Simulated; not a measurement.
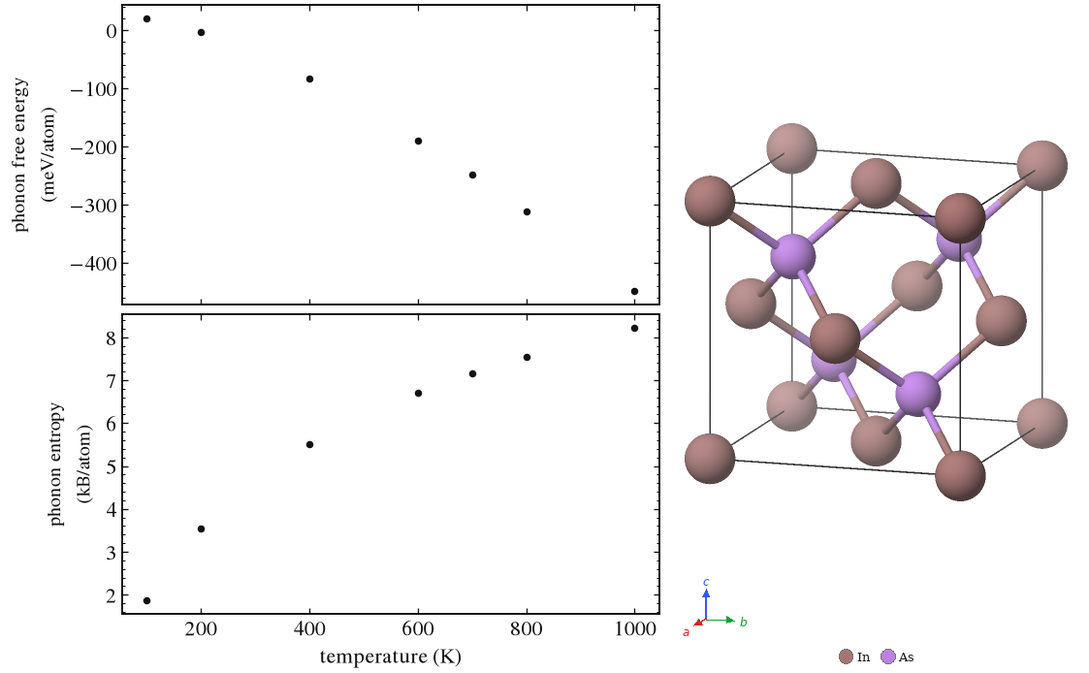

The figure shows the phonon free energy and phonon entropy against temperature for InAs, space group F-43m (No. 216). The conventional cell is drawn beside the plot.

Starting cell:
```cif
data_structure
_symmetry_space_group_name_H-M 'P 1'
_symmetry_Int_Tables_number 1
_cell_length_a 4.3200
_cell_length_b 4.3200
_cell_length_c 4.3200
_cell_angle_alpha 60.000
_cell_angle_beta 60.000
_cell_angle_gamma 60.000
_cell_volume 57.01
loop_
_atom_site_label
_atom_site_type_symbol
_atom_site_fract_x
_atom_site_fract_y
_atom_site_fract_z
_atom_site_occupancy
In1 In 0.00000 0.00000 0.00000 1
As1 As 0.75000 0.75000 0.75000 1
```

Method: plane-wave density functional theory, PAW datasets, Gaussian smearing 0.15 eV: harmonic lattice thermodynamics at fixed volume from displacements in the supercell given; kB is Boltzmann's constant. Level: r2SCAN, no spin polarisation.

- PAW set: soft_2
- wave cutoff: 500 eV
- symmetry use: detected
- k mesh of unit cell: 10×10×10
- supercell: (2, 2, 2)

The points at temperature 300 K, 500 K and 900 K are left out of the plot. What values does the calculation give there?

| temperature (K) | phonon free energy (meV/atom) | phonon entropy (kB/atom) |
| --- | --- | --- |
| 300 | −39 | 4.674 |
| 500 | −134 | 6.160 |
| 900 | −379 | 7.905 |

Keep in mind: a metal or a gap under 0.1 eV, low and unstable modes depend on mesh and smearing.

Cost: the r2SCAN phonon run behind this took 4.2 min on 4 threads of Arm Neoverse V2, with a peak memory of 4.4 GiB. Command: `dft run input.yaml --threads 4 --pin off --max-ram 7168MiB --backend cpu --events-out ev --progress --plain --runs-dir out`. The host was shared, and the program was a development build.
